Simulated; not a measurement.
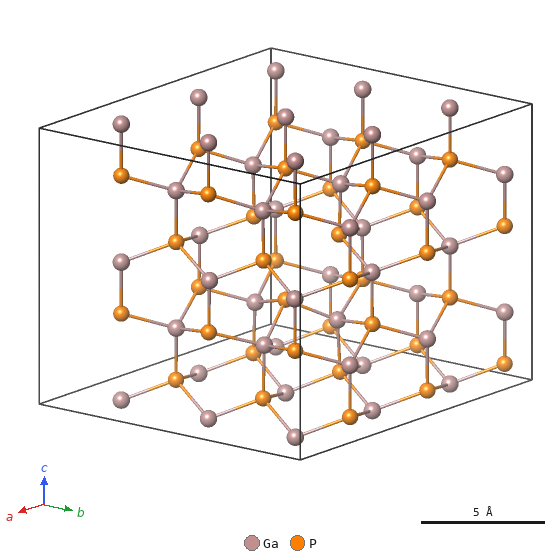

Ball-and-stick drawing of the structure, looking from a general direction. The parallelepiped is the supercell. The host is GaP, in a cell of 72 sites, and the cell carries a charge of -1.

Identify the point defect.

Answer. A gallium vacancy. Around the empty site lie four P at about 2.1 to 2.3 Å.

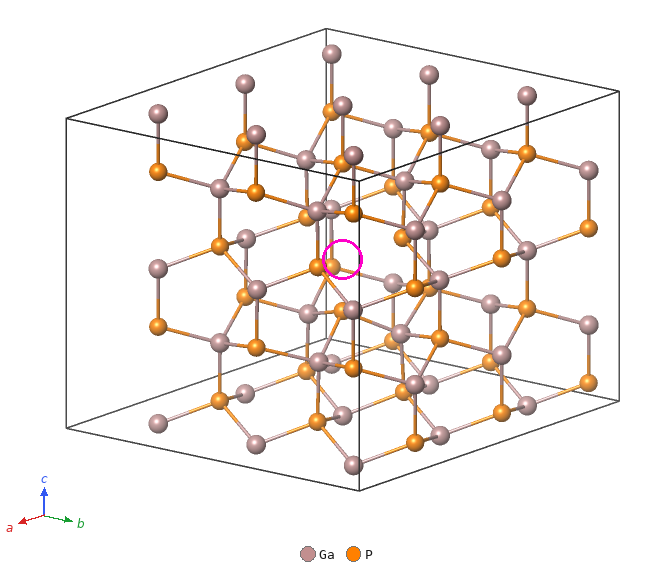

The same cell with a ring at the defect's site.

The atoms were relaxed in the host's cell with DFT PBE, scalar-relativistic, plane waves, PAW.

Timing: the PBE relaxation behind this (71 atoms in its input) took 2.3 min of wall time on 4 threads of Arm Neoverse V1, with a peak memory of 1.9 GiB. The machine was shared, and the program was a development build.
